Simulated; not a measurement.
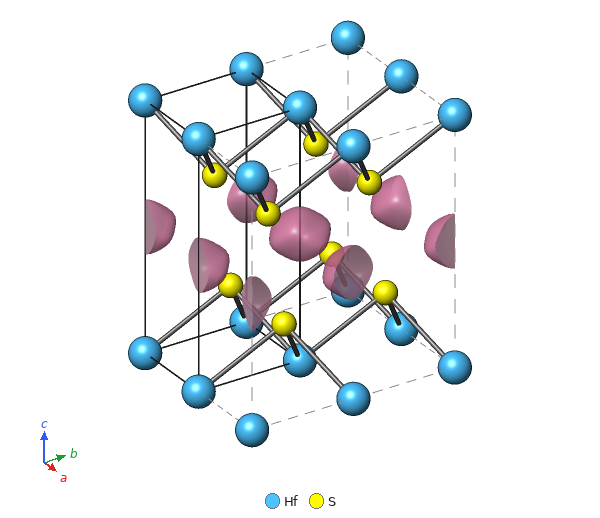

Bond-valence mismatch map for Mg2+ in HfS₂ (P-3m1, No. 164): the pink surface encloses the points where |V − 2| < 0.5 v.u. (2×2×1 cells, view slightly off an axis). Pale faces close the region where the drawn box cuts it.

At each point the valence sum V of a Mg2+ ion is computed from the anions within 5 Å (s = exp((R0 − d)/b), R0 fitted to published crystal structures with b = 0.37 Å; R0: Mg2+–S 2.186 Å). Points too close to the other cations are excluded (2.3 Å from Hf). Mg2+ is a guest here, not part of the formula. This is an empirical screen for pathways, not an energy calculation.

Source of the atomic positions: the input geometry of an electronic-structure calculation (not necessarily at equilibrium).

```
Hf S
1.0
     3.63966    0.00000    0.00000
    -1.81983    3.15204    0.00000
     0.00000    0.00000    6.05556
Hf S
1 2
Direct
  0.00000 0.00000 0.00000
  0.66667 0.33333 0.76395
  0.33333 0.66667 0.23605
```

How are the low-mismatch regions connected?

Answer. No path at this level: the regions are isolated pockets that do not connect across cells.

At which mismatch do paths open?

Answer. From a mismatch of about 1.30 v.u. the regions form a two-dimensional network in layers parallel to (001). No third dimension opens below 1.4 v.u. These are grid estimates, good to about 0.1 v.u.

The calculation behind this (3 atoms in its input) took 45 s of wall time on one thread (processor not recorded). The program was a development build.
